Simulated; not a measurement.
Input

```
crystal:
  lattice:
    - [-0.045885, 3.059, 3.059]
    - [3.013115, 0.0, 3.013115]
    - [3.059, 3.059, -0.045885]
  atoms:
    - { symbol: Ga, position: [0.0, 0.0, 0.0] }
    - { symbol: Sb, position: [0.75, 0.75, 0.75] }
basis:
  ecutwfc: 420
kpoints:
  mp_grid: { grid: [14, 14, 14] }
hamiltonian:
  xc: pbesol
scf:
  occupations: { method: gaussian, width: 0.15 }
output:
  forces: true
  stress: true
  eigenvalues: true
  write_density: true
  write_potential: true
  elf: true
  volumetric_format: npy
```

Launched as:

```sh
dft run input.yaml --threads 1 --pin off --max-ram 2560MiB --backend cpu --events-out ev --progress --plain --runs-dir out
```

Below, planes, directions and counts refer to the conventional cell (a = 4.26 Å, b = 4.39 Å, c = 6.12 Å, α = 90.00°, β = 90.00°, γ = 90.00°).

Space group Imm2; changed on purpose from its base cell (strain -0.0300 x Voigt [0, 0, 0, 0, 1, 0], atoms carried along).

Method: DFT PBEsol, scalar-relativistic, plane waves, PAW.

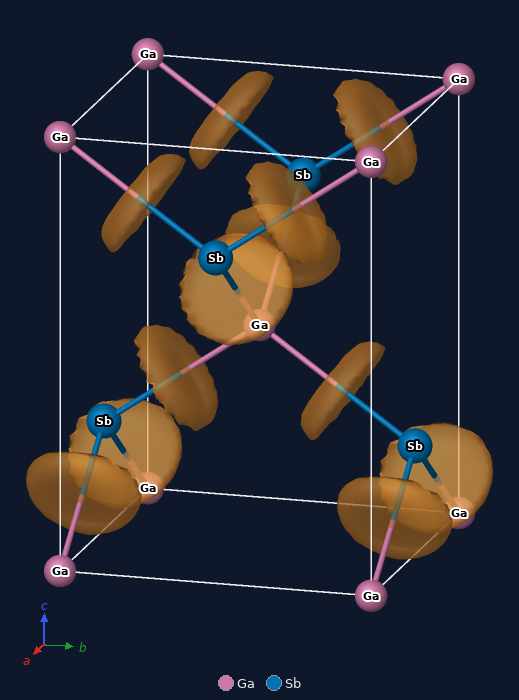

GaSb. Isosurface of the ELF at 0.6 (orange), seen slightly off an axis. Core shells and regions of very low density are left out. Sticks mark near contacts.

### Describe the localisation domains.

At this value the surface marks out eight regions between bonded Ga–Sb atoms, counted in one cell of 4 atoms. Regions shared between cells count once. Profiles from the grid: Ga–Sb (2.62 Å): the ELF peaks at about 0.70 between the atoms. Ga–Sb (2.68 Å): the ELF peaks at about 0.70 between the atoms.

Run time: the PBEsol single point behind this (2 atoms in its input) took 40 s of wall time on one thread of Intel Xeon at 2.7 GHz, with a peak memory of 0.71 GiB. The host was shared, so the time is rough. The program was a development build.
